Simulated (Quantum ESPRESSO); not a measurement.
## A series of single points on CoSi2

System: CoSi2 (Fm-3m, 3 atoms in the cell).
Method: Kohn-Sham DFT of a periodic cell, LDA, GBRV 1.5 LDA, spin-polarised (Quantum ESPRESSO 7.5).

The 7 runs differ only in the geometry, by an even scaling of the cell at fixed fractional positions. The structure derives from an entry of the Crystallography Open Database.

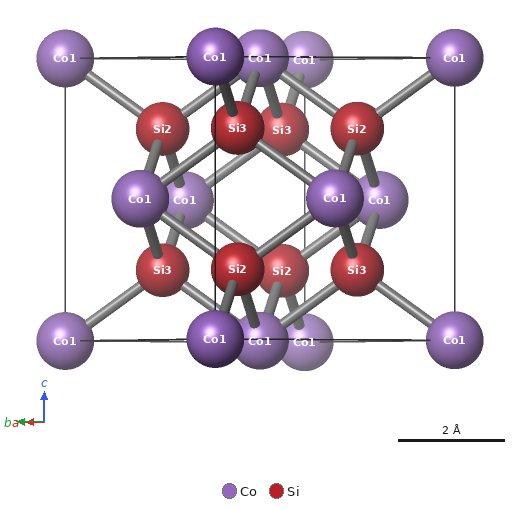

Figure 1. The structure of run 4 (ball-and-stick view of the cell 4 times as large as that of the calculation, set on its symmetry axes, seen at an oblique angle; atoms are numbered from 1 in the order of the input). An atom can appear more than once, as a periodic image.

**Input of run 4**
```
&CONTROL
  calculation = 'scf'
  prefix = 'pwscf'
  outdir = './tmp'
  pseudo_dir = './pseudo'
  tprnfor = .true.
  tstress = .true.
  disk_io = 'nowf'
/
&SYSTEM
  ibrav = 0
  nat = 3
  ntyp = 2
  ecutwfc = 56
  ecutrho = 448
  nbnd = 22
  occupations = 'smearing'
  smearing = 'fd'
  degauss = 0.00367493
  nspin = 2
  starting_magnetization(1) = 0.1176
  starting_magnetization(2) = 0
/
&ELECTRONS
  conv_thr = 6d-10
  electron_maxstep = 120
  mixing_beta = 0.3
/
ATOMIC_SPECIES
Co    58.9332 co_lda_v1.2.uspp.F.UPF
Si    28.0850 si_lda_v1.uspp.F.UPF
CELL_PARAMETERS angstrom
   0.0000000000    2.6780000000    2.6780000000
   2.6780000000    0.0000000000    2.6780000000
   2.6780000000    2.6780000000    0.0000000000
ATOMIC_POSITIONS crystal
Co     0.0000000000    0.0000000000    0.0000000000
Si     0.7500000000    0.7500000000    0.7500000000
Si     0.2500000000    0.2500000000    0.2500000000
K_POINTS automatic
9 9 9 0 0 0
```

Command:
```bash
OMP_NUM_THREADS=1 mpirun -n 2 pw.x -nk 2 -in pw.in > pw.out
```

Run 5 differs from it as follows:
```diff
-   0.0000000000    2.6780000000    2.6780000000
-   2.6780000000    0.0000000000    2.6780000000
-   2.6780000000    2.6780000000    0.0000000000
+   0.0000000000    2.6957356162    2.6957356162
+   2.6957356162    0.0000000000    2.6957356162
+   2.6957356162    2.6957356162    0.0000000000
```

**Results, with one run withheld**

```csv
run,volume per atom (Å³),"free energy per atom, from the lowest run given (meV)",pressure (GPa)
1,12.036,1.81,3.34
2,12.292,0.00,−1.07
3,12.548,4.79,−4.98
4,12.804,15.48,−8.45
5,13.060,?,?
6,13.316,52.04,−14.28
7,13.572,76.77,−16.74
```

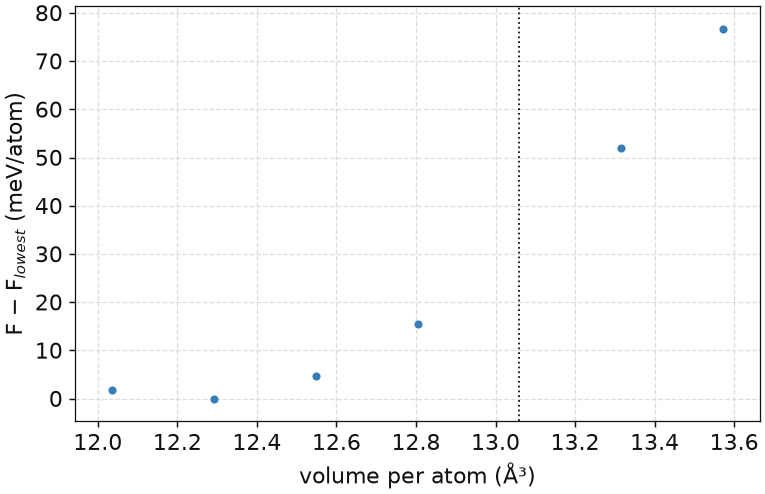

Figure 2. Free energy per atom of the runs given; the dotted line marks run 5.

Fit the runs given and predict run 5.

A cubic polynomial in V^(−2/3) (the Birch–Murnaghan form), fitted to the 6 runs given, misses them by at most 0.01 meV per atom. With x = V^(−2/3) − 0.18330 Å⁻², it reads F = 12.42 − 4947.3 x + 4.8051e+05 x² + 8.0113e+05 x³ (meV per atom). At run 5 it gives 31.43 meV per atom, and the run itself gives 31.42. The slope of the fit gives a pressure −dF/dV of −11.49 GPa there, and the run prints −11.55 GPa. The two needn't agree exactly: the fit is approximate, and the printed stress carries an error of its own. The fit has its minimum at 12.230 Å³ per atom, where V d²F/dV² gives 204 GPa: the bulk modulus at this level, since symmetry fixes the shape and the positions.

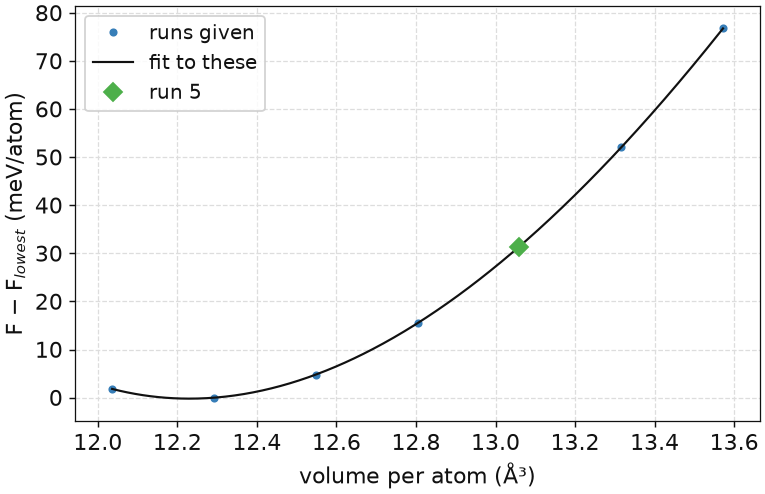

Figure 3. The fit and the withheld run.

**Some lines of the output (run 5)**
```
[...]
     total energy              =    -317.73110414 Ry
     total energy              =    -317.73098776 Ry
     total energy              =    -317.73095412 Ry
     total energy              =    -317.73098218 Ry
     total energy              =    -317.73098287 Ry
     total energy              =    -317.73098337 Ry
     total energy              =    -317.73097844 Ry
     total energy              =    -317.73098046 Ry
     total energy              =    -317.73098047 Ry
     the Fermi energy is    12.1759 ev
!    total energy              =    -317.73098047 Ry
     The total energy is F=E-TS. E is the sum of the following terms:
     Computing stress (Cartesian axis) and pressure
          total   stress  (Ry/bohr**3)                   (kbar)     P=     -115.52
```

Timing: 7 timed runs behind this (LDA single point; inputs of 3 atoms) needed 41 to 53 s of wall time each (median 46 s), on 2 MPI ranks of Arm Neoverse V2. The hosts were shared with other jobs.
